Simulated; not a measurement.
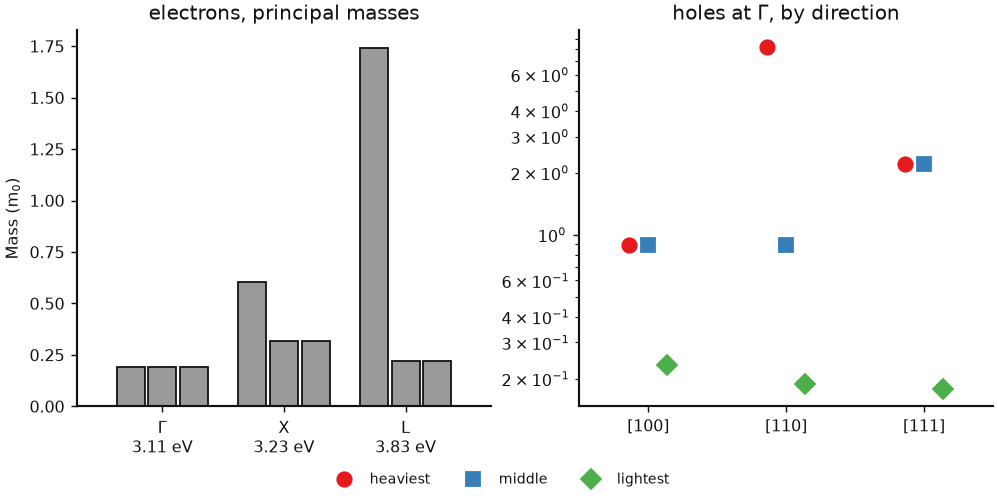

Effective masses at the band extrema of zincblende MgTe, space group F-43m (No. 216), 2 atoms in the primitive cell, in a cell relaxed beforehand (cubic a = 6.464 Å), in units of the free-electron mass, from finite differences of the levels. Left, the three principal masses of each conduction valley, with its energy above the valence top; right, the masses of the bands that meet at the valence top.

Method: r2SCAN, built-in PAW set, no spin polarisation, no spin-orbit coupling, 6×6×6 k mesh, 500 eV cutoff, fixed occupations.

Q: What are the masses of the lowest valley?

A: It lies at Γ, 3.11 eV above the valence top, and is isotropic with m* = 0.191.

Q: How do the hole masses depend on direction?

A: Along [100] 0.898, 0.898 and 0.232; along [110] 8.16, 0.898 and 0.189; along [111] 2.21, 2.21 and 0.177.

```
valley  energy (eV)  valleys     m1     m2     m3
     Γ         3.11        1  0.191  0.191  0.191
     X         3.23        3  0.605  0.316  0.316
     L         3.83        4   1.74  0.221  0.221
```

Spin-orbit coupling is left out, which matters for Te. The PAW data sets were made with another functional. LDA, GGA and most meta-GGA functionals understate gaps. The usual form of MgTe is wurtzite or NiAs-type. Without spin-orbit coupling the bands that meet at the top aren't the heavy and light holes of experiment. An understated gap makes light masses too light.

Cost: a run of the calculation behind this (2 atoms in its input) needed 7 s of wall time on one thread of Intel Xeon 6975P-C (Granite Rapids), with a peak memory of 0.47 GiB. The command was `dft run input.yaml --threads 1 --pin off --max-ram 3072MiB --backend cpu --events-out ev --progress --plain --runs-dir out`. The host was shared, so the time is rough. The program was a development build.
